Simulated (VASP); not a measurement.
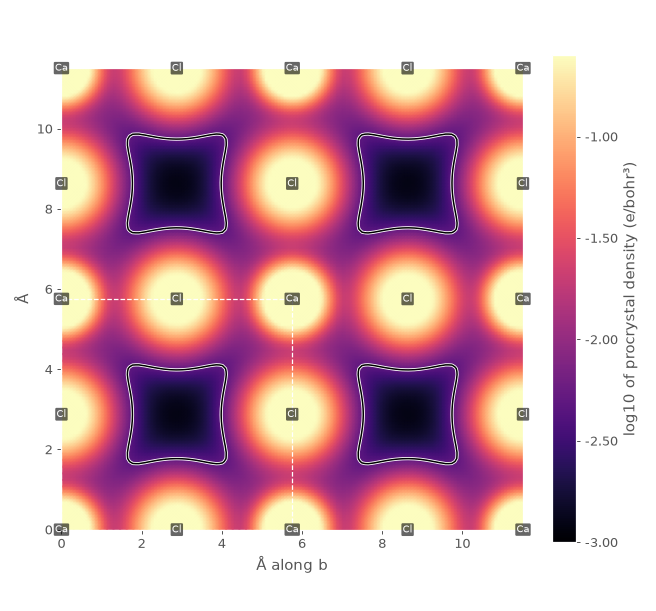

Procrystal electron density of Ca$_{3}$AsCl$_{3}$ (Pm-3m), computed on the section x = 0.500 (parallel to b and c; the dashed line is one cell). It is the sum of the densities of spherically averaged neutral Hartree-Fock atoms, not a self-consistent density. The black line is the 0.005 e/bohr³ contour that bounds the voids. The usual level for crystal voids is 0.002 e/bohr³; a higher level takes in more of the interstitial space.

Source of the atomic positions: a cell listed in the Materials Project, as set up for an electronic-structure calculation.

```yaml
crystal:
  lattice:
    - [5.75617, 0.00000, 0.00000]
    - [0.00000, 5.75617, 0.00000]
    - [0.00000, 0.00000, 5.75617]
  atoms:
    - { symbol: As, position: [0.00000, 0.00000, 0.00000] }
    - { symbol: Ca, position: [0.00000, 0.00000, 0.50000] }
    - { symbol: Ca, position: [0.00000, 0.50000, 0.00000] }
    - { symbol: Ca, position: [0.50000, 0.00000, 0.00000] }
    - { symbol: Cl, position: [0.00000, 0.50000, 0.50000] }
    - { symbol: Cl, position: [0.50000, 0.50000, 0.00000] }
    - { symbol: Cl, position: [0.50000, 0.00000, 0.50000] }
```

Question: What share of the cell is void by this measure?

Answer: The voids take about 8.2 % of the cell (16 Å³ of 190.7 Å³) and are bounded by about 39 Å² of surface per cell.

Question: What shape does the empty space take in three dimensions?

Answer: They are isolated pockets that do not connect across cells.

Question: How low does the density fall, and where?

Answer: To about 0.0012 e/bohr³ near 0.50, 0.50, 0.50 (fractional), 2.9 Å from the nearest nucleus.

Question: At what density do the voids first join through the crystal?

Answer: At about 0.011 e/bohr³, as a three-dimensional network.

Run time: the PBE single point behind this (7 atoms in its input) took 40 s of wall time on one MPI rank of Intel Xeon 6975P-C (Granite Rapids). The command was `mpirun -np 1 vasp_std > vasp.out`. The host was shared, so the time is rough.
